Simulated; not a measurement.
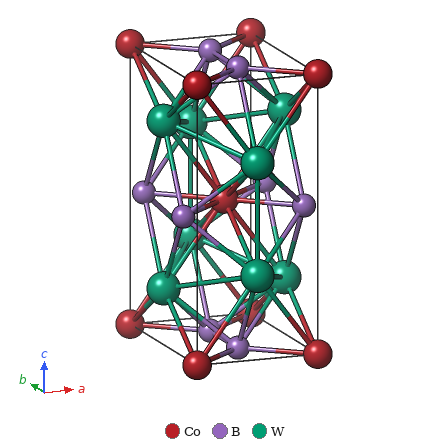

System: CoB₂W₂, space group Immm (No. 71). The picture shows the conventional cell.

Starting cell:
```yaml
crystal:
  lattice:
    - [-1.58095, 2.26305, 3.52348]
    - [1.58095, -2.26305, 3.52348]
    - [1.58095, 2.26305, -3.52348]
  atoms:
    - { symbol: Co, position: [0.00000, 0.00000, 0.00000] }
    - { symbol: B, position: [0.70716, 0.50000, 0.20716] }
    - { symbol: B, position: [0.29284, 0.50000, 0.79284] }
    - { symbol: W, position: [0.29884, 0.79884, 0.50000] }
    - { symbol: W, position: [0.70116, 0.20116, 0.50000] }
```

Input of one of the runs behind the figure:
```
crystal:
  lattice:
    - [-1.5802338384, 2.2640987223, 3.5239390286]
    - [1.5802338384, -2.2640987223, 3.5239390286]
    - [1.5802338384, 2.2640987223, -3.5239390286]
  atoms:
    - { symbol: Co, position: [0.0, 0.0, 0.0] }
    - { symbol: B, position: [0.7067447988, 0.5, 0.2067447988] }
    - { symbol: B, position: [0.2932552012, 0.5, 0.7932552012] }
    - { symbol: W, position: [0.298845187, 0.798845187, 0.5] }
    - { symbol: W, position: [0.701154813, 0.201154813, 0.5] }
basis:
  ecutwfc: 420
kpoints:
  mp_grid: { grid: [14, 14, 14] }
hamiltonian:
  xc: pbesol
scf:
  occupations: { method: gaussian, width: 0.1 }
output:
  forces: true
  stress: true
  eigenvalues: true
  write_density: true
  write_potential: true
  elf: true
  volumetric_format: npy
relax:
  adjacent_minimum: "off"
  f_tol: 0.005
  max_steps: 80
  cell: { stress_tol: 0.05 }
```

Launched with:
```bash
dft run input.yaml --threads 1 --pin off --max-ram 2560MiB --backend cpu --events-out ev --progress --plain --runs-dir out
```

Computed with an electronic-structure code: third-order Birch-Murnaghan fit to density functional energies at scaled volumes of the given relaxed cell, shape and atoms relaxed at each volume (as far as symmetry leaves them free); energies count from the fitted minimum; plane waves with PAW datasets, Γ-centred k mesh. Level: PBEsol, no spin polarisation.

| setting | value |
| --- | --- |
| wave cutoff | 420 eV |
| k mesh | 14×14×14 |
| occupations | Gaussian |
| smearing width | 0.1 eV |

What does the calculation give for the energy above the minimum and pressure against volume? The volume takes the values 8.875, 9.177, 9.480, 9.782, 10.085, 10.388, 10.690, 11.093 Å³/atom.

A third-order Birch–Murnaghan fit gives V0 = 10.08 Å³/atom, B0 = 357 GPa and B′ = 4.3. The energy above the minimum is 202.7 meV/atom at volume 8.875 Å³/atom and 95.1 meV/atom at 11.093 Å³/atom; the lowest computed point is at volume 10.085 Å³/atom (0.0 meV/atom), in a single well. The pressure falls from 60.07 GPa at volume 8.875 Å³/atom to −27.70 GPa at 11.093 Å³/atom, and changes sign near 10.08 Å³/atom. The solid is metallic at every point.

| volume (Å³/atom) | energy above the minimum (meV/atom) | pressure (GPa) |
| --- | --- | --- |
| 8.875 | 202.7 | 60.07 |
| 9.177 | 107.5 | 41.29 |
| 9.480 | 45.1 | 25.28 |
| 9.782 | 10.6 | 11.63 |
| 10.085 | 0.0 | −0.01 |
| 10.388 | 9.6 | −9.94 |
| 10.690 | 36.6 | −18.39 |
| 11.093 | 95.1 | −27.70 |

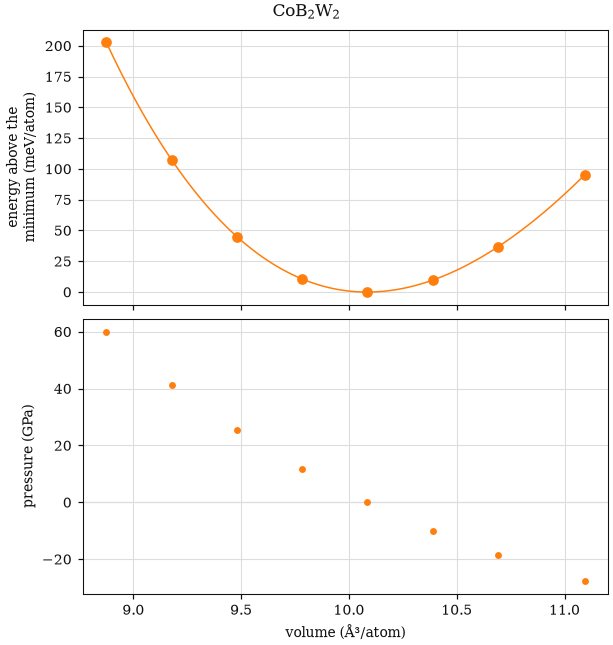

Caveats: far from the equilibrium volume; no spin polarisation, a magnetic state may lie lower.

Wall times with 5 atoms in the input, where recorded: PBEsol cell relaxation, 2.9 min; PBEsol fixed-volume relaxation (7 runs), 2.3 to 4.2 min each. They ran on one thread of Arm Neoverse V1. Each time covers all that its run computed. The hosts were shared with other jobs. The program was a development build.
